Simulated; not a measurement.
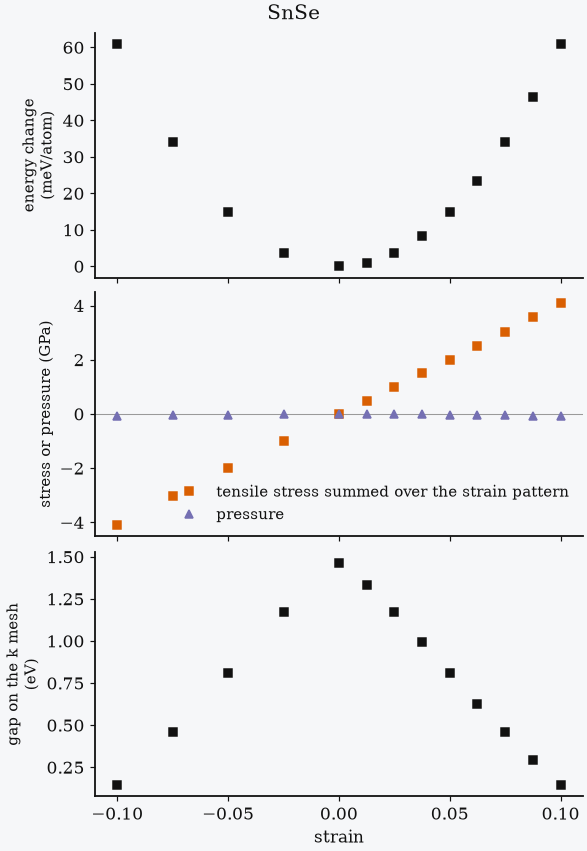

The picture above shows the energy change, tensile stress summed over the strain pattern, pressure and gap on the k mesh against strain for SnSe, space group P4/nmm (No. 129).

Structure:
```xyz
4
Lattice="4.1899 0.0000 0.0000 0.0000 4.1899 0.0000 0.0000 0.0000 10.9796" Properties=species:S:1:pos:R:3 pbc="T T T"
Sn    2.0949    0.0000    4.1521
Sn    0.0000    2.0949    6.8275
Se    2.0949    0.0000    6.8269
Se    0.0000    2.0949    4.1527
```

Calculation: homogeneous strain of a crystal along one Voigt pattern with engineering shear, fractional coordinates fixed, by plane-wave density functional theory with PAW datasets, free energies less that of the undisturbed cell, pressure positive in compression; scalar-relativistic. Level: LDA, no spin polarisation.

wave cutoff 420 eV; k mesh 6×6×4; occupations Gaussian; smearing width 0.05 eV; k shift (0, 0, 0) (mesh steps); start relaxed; strain pattern (1, -1, 0, 0, 0, 0) (xx yy zz yz xz xy with engineering shear).

The points at strain −0.075, −0.025, 0.05 and 0.1 follow from computed ones by symmetry.

**Is the given structure stable along this path?**

Yes: the energy rises on both sides of the starting structure, which is therefore a minimum along this path.

**What does the tensile stress summed over the strain pattern do across the range?**

It rises from −4.101 GPa at strain −0.1000 to 4.101 GPa at 0.1000, and changes sign near 0.000.

Cost: 9 of the runs behind this (LDA single point; inputs of 4 atoms) needed 15 to 29 s of wall time each (median 21 s), on one thread of Intel Xeon Platinum 8259CL (Skylake/Cascade Lake). Launch command: `dft run input.yaml --threads 1 --pin off --max-ram 2560MiB --backend cpu --events-out ev --progress --plain --runs-dir out`. The hosts were shared with other jobs. The program was a development build.
